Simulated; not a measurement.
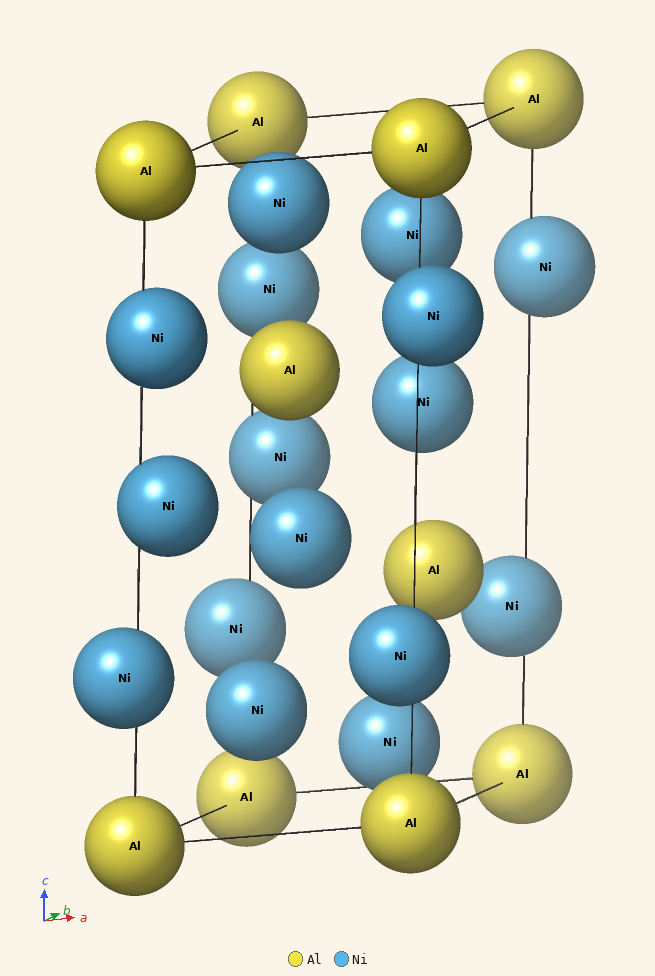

Spheres-only representation of a periodic structure, projected slightly off an axis. The unit cell is drawn as a box. Some neighbours outside the box are added.

AlNi$_{3}$, a = 3.96 Å, b = 3.96 Å, c = 9.73 Å, α = 87.67°, β = 85.33°, γ = 60.00°.

Level of theory and settings: DFT PBEsol, scalar-relativistic, plane waves, PAW, a kinetic-energy cutoff of 420 eV, k-points on a 14×14×5 grid, Gaussian smearing of 0.15 eV, no spin polarisation (a spin-restricted run, not always the ground state).

How large a gap does the method give, if there is one?

Answer. No gap: in this calculation bands cross the Fermi level.

Which way would the volume go on relaxing?

Answer. The computed pressure is 6.3 GPa (compressed: it would expand). The stress isn't hydrostatic: its largest component is 8.4 GPa in size.

The starting point was a structure listed in the Materials Project. The cell was then strained or its atoms displaced on purpose. The program was used for an electronic-structure calculation on it.

At this level of theory the run's own cell isn't at rest (compressed, at 6 GPa and forces up to 8.4 eV/Å), so its distances can differ from those at equilibrium, the more so the softer the solid.

The PBEsol single point behind this (12 atoms in its input) needed 5.9 min on 2 threads of Arm Neoverse V2, with a peak memory of 4.1 GiB. Command: `dft run input.yaml --threads 2 --pin off --max-ram 5120MiB --backend cpu --events-out ev --progress --plain --runs-dir out`. The host was shared, and the program was a development build.
